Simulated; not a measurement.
# La2PdO4: single-point calculation

System: La2PdO4 (7 atoms in the cell).
Method: DFT, PBE, plane waves, PAW, no spin polarisation.

The structure derives from an entry of the Crystallography Open Database.

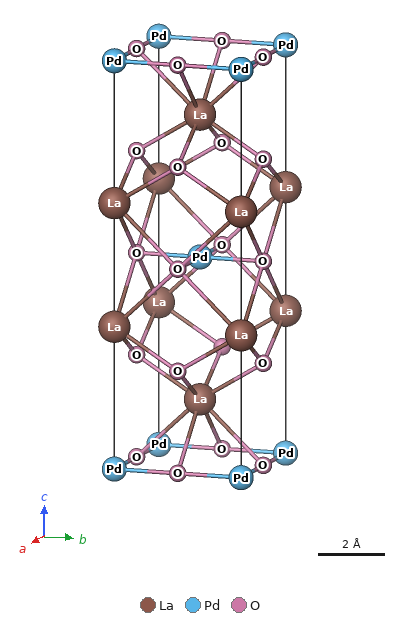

**Figure 1.** The structure (ball-and-stick view of the cell 2 times as large as that of the calculation, set on its symmetry axes, seen slightly off an axis). An atom can appear more than once, as a periodic image.

**The input**
```yaml
crystal:
  lattice:
    - [-2.0438277081, 2.0438277081, 6.3307707232]
    - [2.0438277081, -2.0438277081, 6.3307707232]
    - [2.0438277081, 2.0438277081, -6.3307707232]
  atoms:
    - { symbol: La, position: [0.3485984575, 0.3485984575, 0.0] }
    - { symbol: La, position: [0.6514015425, 0.6514015425, 0.0] }
    - { symbol: Pd, position: [0.0, 0.0, 0.0] }
    - { symbol: O, position: [0.5, 0.0, 0.5] }
    - { symbol: O, position: [0.0, 0.5, 0.5] }
    - { symbol: O, position: [0.75, 0.25, 0.5] }
    - { symbol: O, position: [0.25, 0.75, 0.5] }
basis:
  ecutwfc: 420
kpoints:
  mp_grid: { grid: [10, 10, 10] }
hamiltonian:
  xc: pbe
scf:
  occupations: { method: tetrahedron_uncorrected }
output:
  forces: true
  eigenvalues: true
  stress: true
```

Machine: 8 threads of Intel Xeon @ 2.50GHz (Skylake/Cascade Lake), 32 GiB of memory available, shared host.

Run as:
```bash
dft run input.yaml --threads 8 --pin off --max-ram 14336MiB --backend cpu --events-out ev --progress --plain --runs-dir out
```

**Output**
```
basis.fft_grid_basis auto: the FFT boxes are laid along the combinations [[1, 0, 1], [0, 1, 1], [0, 0, 1]] of the cell's own vectors, 4.088, 4.088 and 6.959 Å long. The dense box has 30×30×48 points. Along the cell's own vectors, as sized, it would have 48×48×48, 2.56 times as many. Of the 16 symmetry operations that the crystal satisfies within crystal.symmetry.tolerance (time reversal apart; of a slab, those that keep its plane) the dense box along the cell's own vectors carries 16, and the one as laid loses 12 of those. basis.fft_grid_basis: typed keeps the cell's own vectors: state it where this run's energies or levels are differenced outside the engine with another run's, or held beside a run that keeps those vectors.
Engine: dft, x86_64-unknown-linux-gnu
Pseudopotentials: kind: paw
Pseudopotential: La, paw, valence charge 11, recommended cutoff 420 eV (normal), La.paw
Pseudopotential: Pd, paw, valence charge 18, recommended cutoff 420 eV (normal), Pd.paw
Pseudopotential: O, paw, valence charge 6, recommended cutoff 420 eV (normal), O.paw
Functional definition: PBE
  parameter kappa = 0.804
  parameter beta = 0.06672455060314922
  exchange = pbe_x(kappa = kappa, mu = beta*pi^2/3)
  correlation = pbe_c(beta = beta)
Crystal: 7 atoms, lattice volume = 105.780 Å³
Basis set: ecut = 420 eV, 2073 PW (Γ), FFT grids on a1+a3, a2+a3, a3, exchange–correlation on 60×60×96 points (8 copies of the dense FFT grid, shifted against one another)
Bands: 39, of which v1, the nominal top of the filled ones, is band 32 counted from 1 (31 counted from 0)
Symmetry: 16 space group operations
Space group: I4/mmm (ITA 139), of the structure as read, at distance tolerance 4.7e-5 Å
k-points: 102 of 1000
Non-local potential: La, projectors of the file, l = 0: 3, l = 1: 2, l = 2: 2, l = 3: 3
Non-local potential: Pd, projectors of the file, l = 0: 2, l = 1: 2, l = 2: 2, l = 3: 1
Non-local potential: O, projectors of the file, l = 0: 2, l = 1: 2, l = 2: 1
PAW form: soft (Blöchl's): semilocal exchange-correlation on the pseudo side does not see the compensation charge
PAW one-centre angular grid: La, 590 points (default); XC on 64 Gauss nodes
PAW one-centre angular grid: Pd, 590 points (default); XC on 64 Gauss nodes
PAW one-centre angular grid: O, 110 points (default); XC on 64 Gauss nodes
Initial density: superposition of atomic densities (neutral atoms: chi_scale 0, normalization atom), corrected by the library's trained network
Initial wavefunctions: pseudopotential atomic-orbital guess
Functional: x = pbe(κ = 0.804, μ = 0.2195149727645171), c = pbe(β = 0.06672455060314922)
SCF iter   1: F=—  HF=-21750.800379 eV  |F-HF|=—  |Δ(HF+E_count)|=         —  Δρ=3.20e-3  dr2=5.47e-3  ethr=1.77e-3  ⟨swp⟩=7.5  Hψ=16862  notcnv=0
preconditioner: auto → Kerker (q_TF=auto, 2.509 Å⁻¹)  [metal: no gap  n_scr=32 (ndim 8)  ℏωp=26.0 eV  f_vac=0.006]
SCF iter   2: F=—  HF=-21750.801357 eV  |F-HF|=—  |Δ(HF+E_count)|=   9.78e-4  Δρ=1.74e-3  dr2=2.98e-3  ethr=8.54e-6  ⟨swp⟩=4.5  Hψ=9267  notcnv=0  defer=232
SCF iter   3: F=—  HF=-21750.801422 eV  |F-HF|=—  |Δ(HF+E_count)|=   6.52e-5  Δρ=1.17e-3  dr2=1.03e-3  ethr=4.65e-6  ⟨swp⟩=4.4  Hψ=7573  notcnv=0  defer=232
SCF iter   4: F=—  HF=-21750.801224 eV  |F-HF|=—  |Δ(HF+E_count)|=   1.98e-4  Δρ=3.59e-4  dr2=2.54e-4  ethr=1.61e-6  ⟨swp⟩=3.1  Hψ=7144  notcnv=0  defer=232
SCF iter   5: F=—  HF=-21750.801194 eV  |F-HF|=—  |Δ(HF+E_count)|=   3.01e-5  Δρ=2.31e-4  dr2=1.67e-4  ethr=3.98e-7  ⟨swp⟩=3.3  Hψ=7682  notcnv=0  defer=232
SCF iter   6: F=—  HF=-21750.801163 eV  |F-HF|=—  |Δ(HF+E_count)|=   3.09e-5  Δρ=1.28e-4  dr2=5.93e-5  ethr=2.62e-7  ⟨swp⟩=3.5  Hψ=5001  notcnv=0  defer=232
SCF iter   7: F=—  HF=-21750.801190 eV  |F-HF|=—  |Δ(HF+E_count)|=   2.70e-5  Δρ=6.87e-5  dr2=4.60e-6  ethr=9.27e-8  ⟨swp⟩=4.4  Hψ=7134  notcnv=0  defer=232
SCF iter   8: F=—  HF=-21750.801190 eV  |F-HF|=—  |Δ(HF+E_count)|=   2.59e-7  Δρ=3.85e-5  dr2=1.67e-6  ethr=7.19e-9  ⟨swp⟩=4.3  Hψ=7855  notcnv=0  defer=232
SCF iter   9: F=—  HF=-21750.801190 eV  |F-HF|=—  |Δ(HF+E_count)|=   9.06e-8  Δρ=9.99e-6  dr2=1.19e-7  ethr=2.61e-9  ⟨swp⟩=3.2  Hψ=6699  notcnv=0  defer=232
SCF iter  10: F=-21750.801190 eV  HF=-21750.801190 eV  |F-HF|=8.59e-10  |Δ(HF+E_count)|=   4.63e-8  Δρ=3.89e-6  dr2=9.95e-9  ethr=1.56e-10  ⟨swp⟩=8.4  Hψ=15990  notcnv=0
SCF 1 converged in 10 iterations: F = -21750.801190 eV  dr2 = 9.95e-9
  greatest PAW one-centre occupation: 0.999 electrons in one spin orbital (limit 2), on the Pd atom at site 2 (counted from 0), in its partial waves of l = 0
```

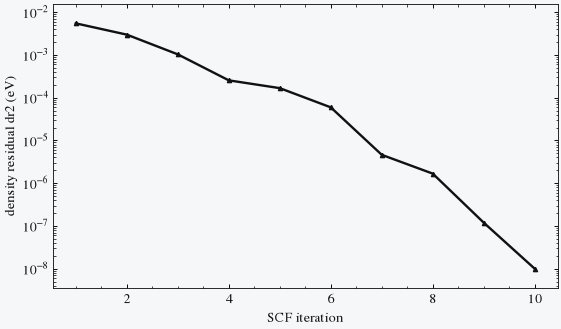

**Figure 2.** Convergence of the self-consistent field: density residual dr2 against the SCF iteration. The residual falls at every step.

```
SCF converged after 10 iterations
Free energy (F): -21750.801190 eV
Harris-Foulkes:  -21750.801190 eV  (|F-HF|=8.59e-10)
Internal energy: -21750.800912 eV  (E = F + TS)
E sigma→0 (E₀):  -21750.801190 eV
Entropy (-TS):   -0.000278 eV (-0.040 meV/atom)
Fermi energy:    11.159206 eV
--- Per-component energies (eV) ---
  E_band       = -257.044329
  E_kinetic    = 1596.696992
  E_local      = -4686.093588  (includes V_loc(G=0)·N_el)
  E_nonlocal   = 603.105009
  E_hartree    = 1856.797766
  E_xc         = -743.667583
  E_vxc        = -884.825233  (∫ρ·V_xc dr)
  E_paw        = -15215.777497  (= ΣΔE_a)
  E_vpaw       = -599.530421  (= ΣTr[D̂ρ^β])
  E_aug_tail   = 0.009852  (compensation charges beyond the density's cutoff)
  E_ewald      = -5161.871863
  E_smearing   = -0.000278  (= −TS)
  E_closure    = 0.000000  (closes the sum)
  Σ components = -21750.801190   (vs F -21750.801190, Δ=0.00e0)
--- Forces (eV/Å), atoms counted from 1 ---
  atom   1  La     0.00000000     0.00000000    -0.00277381
  atom   2  La    -0.00000000     0.00000000     0.00277381
  atom   3  Pd     0.00000000     0.00000000    -0.00000000
  atom   4  O      0.00000000     0.00000000    -0.00000000
  atom   5  O      0.00000000    -0.00000000     0.00000000
  atom   6  O      0.00000000     0.00000000     0.00000000
  atom   7  O     -0.00000000     0.00000000    -0.00000000
  max |Σ_I F_I| component: 8.67e-19 eV/Å
--- Stress (GPa, compression-positive) ---
       -0.025281      -0.000000      -0.000000
       -0.000000      -0.025281       0.000000
       -0.000000      -0.000000       0.064309
  P = ⅓ Tr σ = 0.0046 GPa (0.046 kbar)
--- Band table (eV; the first three rows and the last of 102) ---
  k-point 0: bands = ["-73.1965", "-39.1715", "-39.1715", "-38.4345", "-19.2705", "-19.0463", "-7.1320", "-6.0967", "-5.9901", "-5.0060", "-3.0812", "-3.0812", "-2.7173", "-2.7173", "-2.6199", "-1.2449", "7.2219", "7.2219", "7.3227", "8.5054", "8.5238", "8.5728", "8.5728", "8.6899", "9.0438", "9.0438", "9.2198", "9.2198", "9.2339", "9.3285", "10.1006", "10.1597", "10.1597", "14.2322", "15.3386", "15.4863", "15.7289", "15.7289", "15.7326"]
  k-point 1: bands = ["-73.1965", "-39.1718", "-39.1718", "-38.4345", "-19.2529", "-19.0470", "-7.0395", "-6.1070", "-6.0934", "-5.2816", "-3.1301", "-2.7659", "-2.7164", "-2.6454", "-2.5939", "-1.3038", "6.9186", "6.9665", "7.3108", "8.0461", "8.0544", "8.5209", "8.6282", "8.9154", "8.9177", "8.9356", "9.1314", "9.5014", "9.6282", "9.6725", "10.0327", "10.2314", "10.9988", "14.4905", "15.5014", "15.5262", "15.6134", "15.7381", "15.7483"]
  k-point 2: bands = ["-73.1965", "-39.1725", "-39.1725", "-38.4344", "-19.2064", "-19.0486", "-6.7786", "-6.3340", "-6.1331", "-5.7876", "-3.2047", "-2.7145", "-2.5864", "-2.5815", "-2.1622", "-1.3655", "6.1766", "6.4076", "7.1975", "7.2180", "7.5979", "8.6125", "8.7724", "8.9308", "9.0670", "9.1011", "9.1287", "9.9354", "10.0089", "10.1959", "10.2719", "10.3728", "12.3780", "14.9544", "15.0146", "15.6090", "15.7431", "15.7703", "15.7993"]
  k-point 101: bands = ["-73.1965", "-39.1715", "-39.1715", "-38.4345", "-19.2356", "-19.0837", "-6.9179", "-6.2719", "-6.1074", "-4.9895", "-3.1383", "-3.1383", "-2.6493", "-2.6493", "-2.4409", "-1.3709", "7.0532", "7.0532", "7.7207", "7.8365", "8.1716", "8.5248", "8.5681", "8.5681", "8.8653", "8.8653", "9.6979", "9.6979", "9.7073", "9.7594", "10.0984", "10.1061", "10.1061", "14.7227", "15.4914", "15.5075", "15.6498", "15.7182", "15.7182"]
```

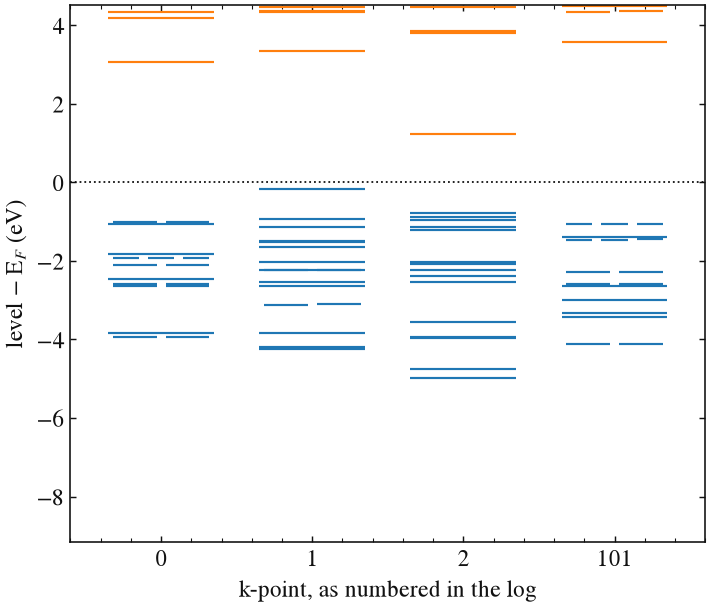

**Figure 3.** Kohn–Sham levels near the Fermi level (dotted) at the few k-points that the log prints; levels within 0.02 eV of each other stand side by side. The system is metallic on the full mesh.

**Key numbers**

| quantity | value |
| --- | --- |
| outcome | converged |
| space group (tolerance 0.01 Å) | I4/mmm (139) |
| electrons treated | 64 |
| free energy | −21750.8012 eV |
| Fermi energy | 11.159 eV |
| gap on the k-point mesh | none (metallic) |
| pressure | 0.00 GPa |
| largest force (length of the vector) | 0.003 eV/Å |
| wall time | 3.9 s (CPU time 28 s) |
| peak memory | 0.81 GiB |

**Notes**

Settings chosen away from the usual ones: scf.occupations.width removed; scf.occupations.method set to tetrahedron_uncorrected (from gaussian).
